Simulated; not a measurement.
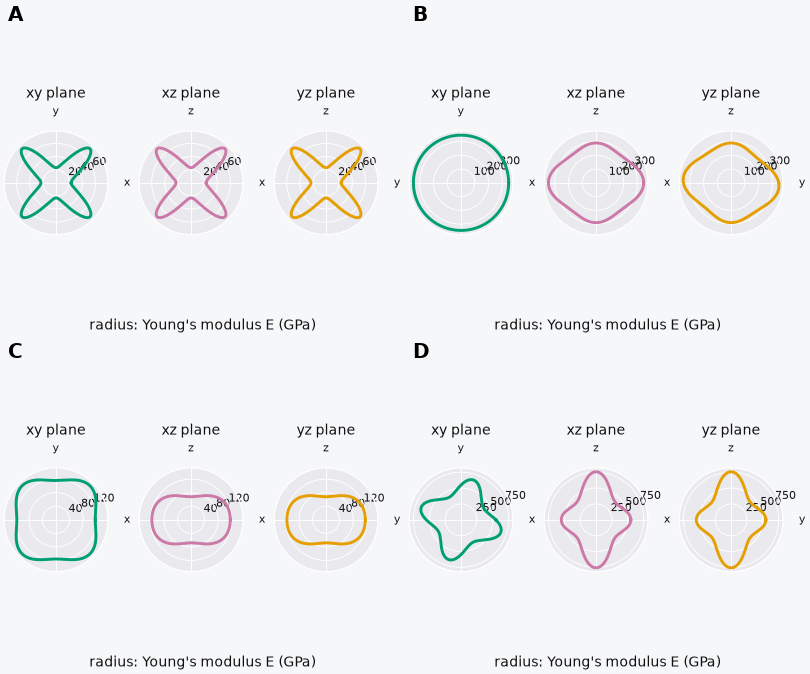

Each panel shows the Young's modulus as a function of direction in the xy, xz and yz planes for one of these solids: BaAs₂Rh₂, I4/mmm (No. 139), 20.2 Å³/atom, ions relaxed; SiC₂N₄, Pn-3m (No. 224), 20.8 Å³/atom, ions clamped; Ta₄N₅, I4/m (No. 87), 10.8 Å³/atom, ions relaxed; Ti₈C₅, R-3m (No. 166), 11.8 Å³/atom, ions relaxed.

Method: elastic stress-strain coefficients at zero temperature from small strains of the given cell, Voigt order xx yy zz yz xz xy, Cartesian axes of the cell vectors; plane waves with PAW datasets, Γ-centred k mesh. Level: LDA, no spin polarisation.

**Which panel belongs to which solid?**

A is SiC₂N₄ (E along x, y, z: 23.1, 23.1, 23.1 GPa); B is Ti₈C₅ (E along x, y, z: 346, 346, 289 GPa); C is BaAs₂Rh₂ (E along x, y, z: 116, 116, 68 GPa); D is Ta₄N₅ (E along x, y, z: 548, 548, 757 GPa).

For BaAs₂Rh₂, limits of the calculation: metal sensitive to the k mesh.

For Ta₄N₅, limits of the calculation: metal sensitive to the k mesh; no spin polarisation, a magnetic state may lie lower.

For Ti₈C₅, limits of the calculation: metal sensitive to the k mesh.

Cost: 4 timed runs behind this (LDA elastic-constant; inputs of 5 to 14 atoms) needed 49 s to 55 min of wall time each, on 2 to 4 threads of Intel Xeon at 2.5 GHz (Skylake/Cascade Lake). The hosts were shared, so the times are rough. The program was a development build.
